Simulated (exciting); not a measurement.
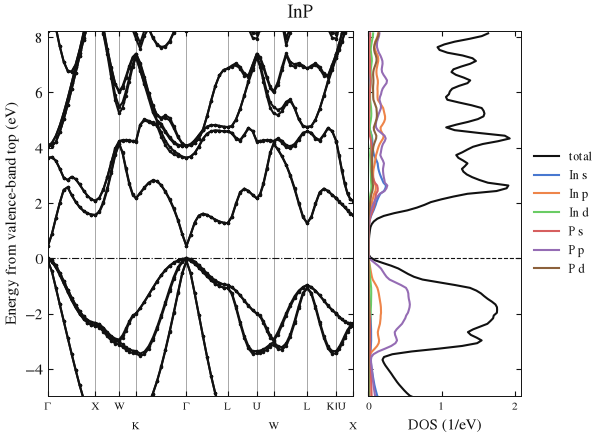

Band structure and density of states. Energies are counted from the top of the valence band. The partial curves are projected inside the muffin-tin spheres; the rest of the total lies in parts that aren't drawn and between the spheres.

What lattice type does the k path imply?

A face-centred cubic lattice: the path Γ–X–W–K–Γ–L–U–W–L–K|U–X runs through the special points of its Brillouin zone.

System: zincblende InP, space group F-43m, 2 atoms in the primitive cell.

Space group F-43m (No. 216). a = 5.861 Å, b = 5.861 Å, c = 5.861 Å, α = 90.00°, β = 90.00°, γ = 90.00°
```
atom  site  symmetry       x       y       z
  In    4a      -43m  0.0000  0.0000  0.0000
   P    4c      -43m  0.2500  0.2500  0.2500
```

Computed with exciting sodium: LDA, all-electron LAPW+lo, shipped species files, valence relativity iora*, spin-orbit coupling, no magnetisation, 6×6×6 k mesh, Fermi-Dirac smearing of 0.05 eV.

Metal, semiconductor or insulator, and what is the gap?

The bands leave a gap. The gap along this path is 0.44 eV and direct: both edges lie at Γ.

What are the direct gaps at W, X and U?

The direct gaps are 7.09 eV at W, 3.91 eV at X and 4.16 eV at U.

How far under the valence-band top at Γ does the next level lie, and what are the degeneracies?

The valence-band top at Γ is fourfold; a twofold level follows 0.10 eV lower.

How much do the top valence band and the lowest conduction band disperse along the path?

The top valence band spans 2.9 eV and the lowest conduction band 3.7 eV.

LDA, GGA and most meta-GGA functionals understate gaps.

Time and hardware: the LDA band structure with spin-orbit coupling behind this (2 atoms in its input) took 2.8 min of wall time on one thread of Arm Neoverse V1. The command was `OMP_NUM_THREADS=1 exciting_smp`. The host was shared, so the time is rough.
